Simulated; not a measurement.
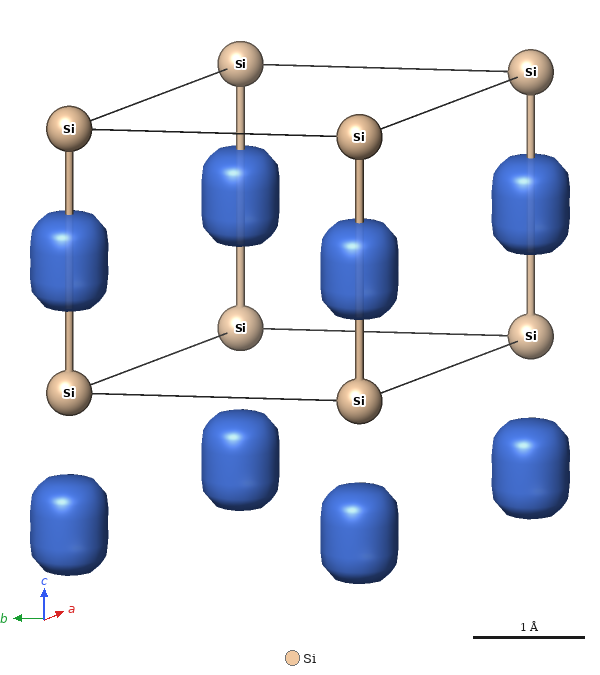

*Si. Isosurface of the ELF at 0.85 (blue), seen at an oblique angle. Only the valence region is drawn (cores and ρ < 0.01 e/Å³ removed). Sticks mark near contacts.*

Space group P6/mmm; a cell that goes back to a database of computed crystals (as listed there, or changed since), not necessarily the ambient phase; computed pressure about −3 GPa in this cell.

All numbers below come from Kohn-Sham DFT of a periodic cell, PBE0, built-in PAW.

```
CELL_PARAMETERS angstrom
2.63790 0.00000 0.00000
-1.31895 2.28449 0.00000
0.00000 0.00000 2.48269
ATOMIC_POSITIONS crystal
Si 0.00000 0.00000 0.00000
```

**What do the ELF domains correspond to?**

The surface consists of one region between bonded Si–Si atoms (shared pairs), counted in one cell of 1 atoms. Any copies at cell faces, edges or corners count once. Along the contacts the grid gives the following. Si–Si (2.48 Å): the ELF peaks at about 0.90 between the atoms: a covalent bond.

Cost: a run of the PBE0 single point behind this took 32 s of wall time on one NVIDIA H100 GPU, with 2 threads of AMD EPYC 7R13 (Zen 3). The host was shared, so the time is rough. The program was a development build.
